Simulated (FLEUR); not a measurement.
## MnSe: 5 runs along one coordinate

System: MnSe (Fm-3m, 2 atoms in the cell).
Method: Kohn-Sham DFT of a periodic cell, LDA, all-electron, spin-polarised (FLEUR MaX-R8.1 (later development tree)).

The 5 runs differ only in the geometry, by an even scaling of the cell at fixed fractional positions. The structure derives from a Materials Project entry.

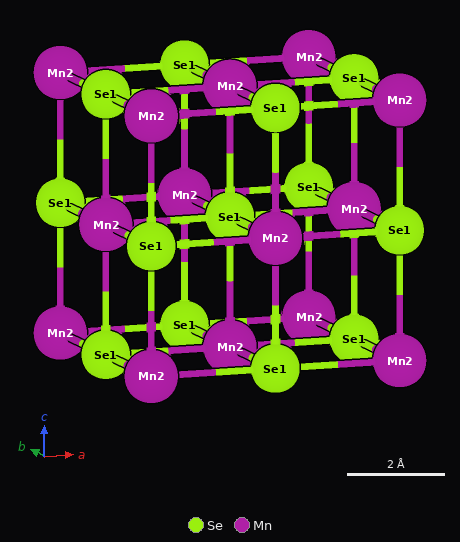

Figure 1. The structure of run 3 (ball-and-stick view of the cell 4 times as large as that of the calculation, set on its symmetry axes, seen slightly off an axis; atoms are numbered from 1 in the order of the input).

### Input of run 3
```
<?xml version="1.0" encoding="UTF-8" standalone="no"?>
<fleurInput fleurInputVersion="0.39">
   <comment>
      MnSe                                                                                                
   </comment>
   <calculationSetup>
      <cutoffs Kmax="4.22" Gmax="13.1" GmaxXC="13.1" numbands="0"/>
      <scfLoop itmax="60" minDistance="0.00001" maxIterBroyd="15" imix="Anderson" alpha="0.05" precondParam="0.0" spinf="2.0" sdNocoIR="T"/>
      <coreElectrons ctail="T" frcor="F" kcrel="0" coretail_lmax="0"/>
      <xcFunctional name="vwn" relativisticCorrections="F"/>
      <magnetism jspins="2"/>
      <soc l_soc="F" theta="0.0" phi="0.0" spav="F"/>
      <expertModes spex="0" secvar="F"/>
      <geometryOptimization l_f="F" forcealpha="1.0" forcemix="BFGS" epsdisp="0.00001" epsforce="0.00001"/>
      <ldaU l_linMix="F" mixParam="0.05" spinf="1.0"/>
   </calculationSetup>
   <cell>
      <bzIntegration valenceElectrons="31.0" mode="hist" fermiSmearingEnergy="0.00183747">
         <kPointListSelection listName="default-1"/>
         <!-- k-points included here -->
         <xi:include xmlns:xi="http://www.w3.org/2001/XInclude" href="kpts.xml"> </xi:include>
      </bzIntegration>
      <!-- symmetry operations included here -->
      <xi:include xmlns:xi="http://www.w3.org/2001/XInclude" href="sym.xml"> </xi:include>
      <bulkLattice scale="1.0000000000">
         <bravaisMatrix>
            <row-1>    0.0000000000000000     5.1670623617688580     5.1670623617688580</row-1>
            <row-2>    5.1670623617688580     0.0000000000000000     5.1670623617688580</row-2>
            <row-3>    5.1670623617688580     5.1670623617688580     0.0000000000000000</row-3>
         </bravaisMatrix>
      </bulkLattice>
   </cell>
   <atomSpecies>
      <species name="Selenium (Se)" element="Se" atomicNumber="34">
         <mtSphere radius="2.32" gridPoints="791" logIncrement="0.016"/>
         <atomicCutoffs lmax="10" lnonsphr="10"/>
         <electronConfig flipSpins="F">
            <coreConfig>(1s1/2) (2s1/2) (2p1/2) (2p3/2) (3s1/2) (3p1/2) (3p3/2)</coreConfig>
            <valenceConfig>(3d3/2) (3d5/2) (4s1/2) (4p1/2) (4p3/2)</valenceConfig>
            <stateOccupation state="(4p1/2)" spinUp="0.666667" spinDown="0.666667"/>
            <stateOccupation state="(4p3/2)" spinUp="1.333333" spinDown="1.333333"/>
         </electronConfig>
         <energyParameters s="4" p="4" d="4" f="4"/>
         <lo type="SCLO" l="2" n="3" eDeriv="0"/>
         <lo type="SCLO" l="0" n="4" eDeriv="2"/>
         <lo type="SCLO" l="1" n="4" eDeriv="2"/>
         <lo type="SCLO" l="3" n="4" eDeriv="2"/>
      </species>
      <species name="Manganese 4.000" element="Mn" atomicNumber="25">
         <mtSphere radius="2.32" gridPoints="791" logIncrement="0.015"/>
         <atomicCutoffs lmax="10" lnonsphr="10"/>
         <electronConfig flipSpins="F">
            <coreConfig>(1s1/2) (2s1/2) (2p1/2) (2p3/2)</coreConfig>
            <valenceConfig>(3s1/2) (3p1/2) (3p3/2) (4s1/2) (3d3/2) (3d5/2)</valenceConfig>
            <stateOccupation state="(3d3/2)" spinUp="1.5" spinDown="0.5"/>
            <stateOccupation state="(3d5/2)" spinUp="3.0" spinDown="0.0"/>
         </electronConfig>
         <energyParameters s="4" p="4" d="3" f="4"/>
         <lo type="SCLO" l="0" n="3" eDeriv="0"/>
         <lo type="SCLO" l="1" n="3" eDeriv="0"/>
         <lo type="SCLO" l="1" n="3" eDeriv="1"/>
         <lo type="SCLO" l="2" n="3" eDeriv="2"/>
         <lo type="SCLO" l="3" n="4" eDeriv="2"/>
      </species>
   </atomSpecies>
   <atomGroups>
      <atomGroup species="Selenium (Se)">
         <relPos label="                   1">1.000/2.000 1.000/2.000 1.000/2.000</relPos>
         <force calculate="T" relaxXYZ="TTT"/>
      </atomGroup>
      <atomGroup species="Manganese 4.000">
         <relPos label="                   2">.0000000000 .0000000000 .0000000000</relPos>
         <force calculate="T" relaxXYZ="TTT"/>
      </atomGroup>
   </atomGroups>
   <output dos="F" band="F" slice="F">
      <checks vchk="F" cdinf="F"/>
      <bandDOS minEnergy="-.5*Htr" maxEnergy="0.5*Htr" sigma="0.015" storeEVData="T"/>
      <vacuumDOS vacdos="F" integ="F" star="F" nstars="0" locx1="0.0" locy1="0.0" locx2="0.0" locy2="0.0" nstm="0" tworkf="0.0"/>
      <unfoldingBand unfoldBand="F" supercellX="1" supercellY="1" supercellZ="1"/>
      <plotting iplot="0" polar="F">
         <plot TwoD="T" vec1="  1.0  0.0  0.0" vec2="  0.0  1.0  0.0" vec3="  0.0  0.0  1.0" zero="  0.0  0.0  0.0" file="plot"/>
      </plotting>
      <chargeDensitySlicing numkpt="0" minEigenval="0.0" maxEigenval="0.0" nnne="0" pallst="F"/>
      <specialOutput eonly="F"/>
      <moessbauerParams electricFieldGradient="T" isomerShift="T" coreHyperfine="T" valenceHyperfine="T"/>
      <magneticCircularDichroism mcd="F" energyLo="-10.0" energyUp="0.0"/>
   </output>
  <!-- We include the file relax.xml here to enable relaxations (see documentation) -->
  <xi:include xmlns:xi="http://www.w3.org/2001/XInclude" href="relax.xml"> <xi:fallback/> </xi:include>
</fleurInput>
```

Command:
```bash
inpgen -f crystal.txt -profile fastHighL; fleur_MPI
```

Run 4 has the same physical settings and fractional positions; its lattice vectors (Å) are:
```
   0.000000    2.770273    2.770273
   2.770273    0.000000    2.770273
   2.770273    2.770273    0.000000
```

### Results, with one run withheld

```tsv
run	volume per atom (Å³)	free energy per atom, from the lowest run given (meV)
1	19.216	0.00
2	19.625	17.85
3	20.443	60.49
4	21.260	?
5	21.669	139.50
```

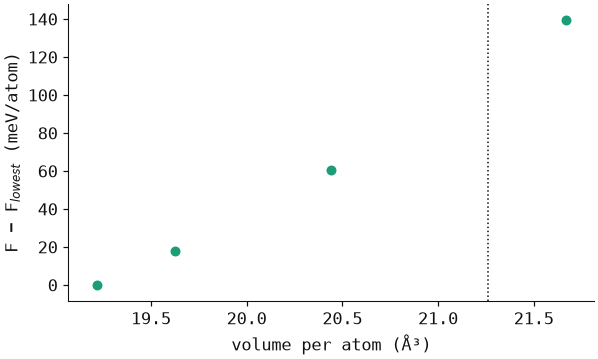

Figure 2. Free energy per atom of the runs given; the dotted line marks run 4.

Fit the runs given and predict run 4.

A quadratic polynomial in V^(−2/3) (the Birch–Murnaghan form), fitted to the 4 runs given, misses them by at most 0.11 meV per atom. With x = V^(−2/3) − 0.13481 Å⁻², it reads F = 47.06 − 12298 x + 4.4359e+05 x² (meV per atom). At run 4 it gives 111.48 meV per atom, and the run itself gives 111.53. The fit has no minimum inside this range.

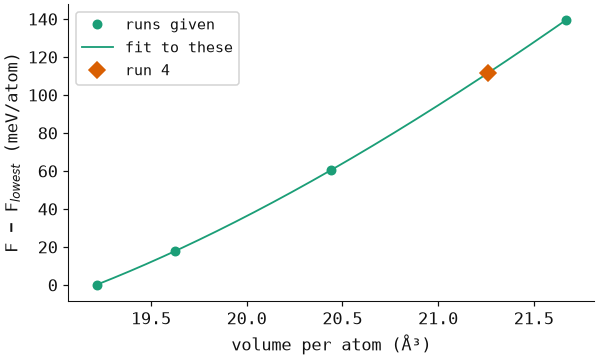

Figure 3. The fit and the withheld run.

### Output (run 4)
```
Welcome to FLEUR        (www.flapw.de)
      MaX-Release 8.1          (www.max-centre.eu)

 ========== k-point set info ==========
 Selected k-point list: default-1
 k-point list type: mesh
 8 x 8 x 8
 Number of k points: 29

 ------------Calculation Setup---------------------------
 Number of MPI-tasks      :            1
 Number of PE/node        :            1
 Number of OMP-threads    :            1
 Most efficient MPI parallelization for:
           1          29
 Additional eigenvalue parallelization possible
 Number of basis functions:          450
 Approximate size of matrices (H+S) per k-point:         0.003 GB
 --------------------------------------------------------

 Iteration:     1   Distance:       7.37443705 me/bohr^3

 Iteration:     2   Distance:       6.96979539 me/bohr^3

 Iteration:     3   Distance:       2.37060054 me/bohr^3

 Iteration:     4   Distance:       1.02789661 me/bohr^3

 Iteration:     5   Distance:       0.69935345 me/bohr^3

 Iteration:     6   Distance:       0.50779205 me/bohr^3

 Iteration:     7   Distance:       0.32989294 me/bohr^3

 Iteration:     8   Distance:       0.25732374 me/bohr^3

 Iteration:     9   Distance:       0.04055016 me/bohr^3

 Iteration:    10   Distance:       0.05318932 me/bohr^3

 Iteration:    11   Distance:       0.00604529 me/bohr^3

 Iteration:    12   Distance:       0.00505043 me/bohr^3

 Iteration:    13   Distance:       0.00021473 me/bohr^3

 Iteration:    14   Distance:       0.00052475 me/bohr^3

 Iteration:    15   Distance:       0.00003386 me/bohr^3

 Iteration:    16   Distance:       0.00003228 me/bohr^3

 Iteration:    17   Distance:       0.00001347 me/bohr^3

 Iteration:    18   Distance:       0.00000274 me/bohr^3

 ********************************************************************
 Run finished successfully
 Stop message:
   all done
 ********************************************************************
```

Run times: 5 timed runs behind this (LDA equation of state; inputs of 2 atoms) took 74 to 82 s of wall time each (median 76 s), on one thread of Arm Neoverse V1. The hosts were shared with other jobs, which can slow a run.
